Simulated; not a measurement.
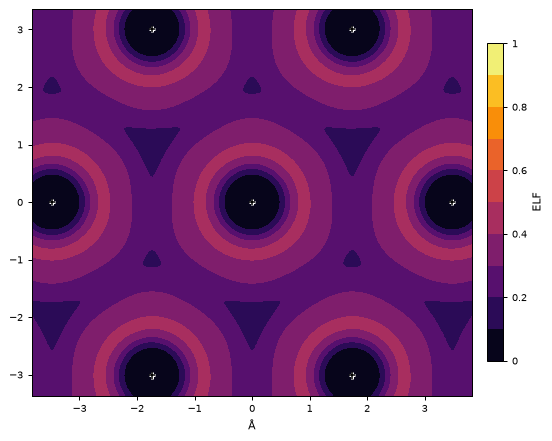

The electron localisation function on a plane through atoms (crosses mark nuclei in the plane).

Method: Kohn-Sham DFT of a periodic cell, PBEsol, built-in PAW.

Candidates:
A. CoO, a = 4.17 Å, b = 4.17 Å, c = 4.17 Å, α = 90.00°, β = 90.00°, γ = 90.00°. Space group Fm-3m; spin-polarised.
B. Pb, a = 3.48 Å, b = 3.48 Å, c = 5.59 Å, α = 90.00°, β = 90.00°, γ = 120.00°. Space group P6₃/mmc.
C. Ir, a = 2.77 Å, b = 2.77 Å, c = 4.49 Å, α = 90.00°, β = 90.00°, γ = 120.00°. Space group P6₃/mmc; a cell that goes back to a database of computed crystals (as listed there, or changed since), not necessarily the ambient phase; computed pressure about −18 GPa in this cell.

**Which candidate gave the map?**

Candidate B: Pb on the (001) plane of the conventional cell, which holds Pb.

Time and hardware: 3 timed runs behind this (inputs of 2 atoms) took 1.7 to 83 s of wall time each, on 1 to 2 threads of various AMD EPYC and Intel Xeon processors. The hosts were shared, and the program was a development build.
